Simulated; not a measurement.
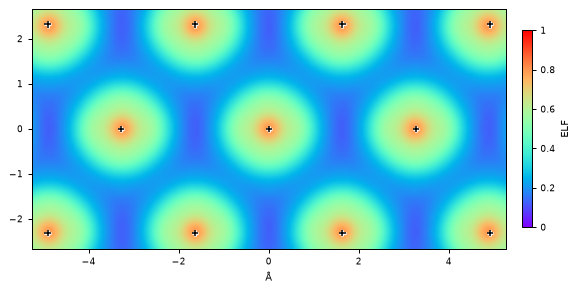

The ELF on a plane through atoms (crosses mark nuclei in the plane).

These are results of DFT r2SCAN, scalar-relativistic, plane waves, PAW, not measurements.

Candidates:
A. Au, a = 3.28 Å, b = 3.28 Å, c = 3.28 Å, α = 90.00°, β = 90.00°, γ = 90.00°. Space group Im-3m; a cell that goes back to a database of computed crystals (as listed there, or changed since), not necessarily the ambient phase; computed without spin polarisation.
B. HfN, a = 3.14 Å, b = 3.14 Å, c = 5.43 Å, α = 90.00°, β = 90.00°, γ = 120.00°. Space group P6₃/mmc; a cell that goes back to a database of computed crystals (as listed there, or changed since), not necessarily the ambient phase.
C. Si, a = 3.90 Å, b = 6.70 Å, c = 7.89 Å, α = 90.00°, β = 90.00°, γ = 90.00°. Space group Cmme.

Which candidate gave the map?

Answer. Candidate A: Au on the (110) plane of the conventional cell, which holds Au. Au–Au (2.84 Å): the ELF is about 0.20 at the midpoint; no shared electron pair shows on this line.

Run times: 3 timed runs behind this (r2SCAN cell relaxation) took 40 s to 2.2 min of wall time each, on one thread of various Arm Neoverse and Intel Xeon processors. The hosts were shared, so the times are rough. The program was a development build.
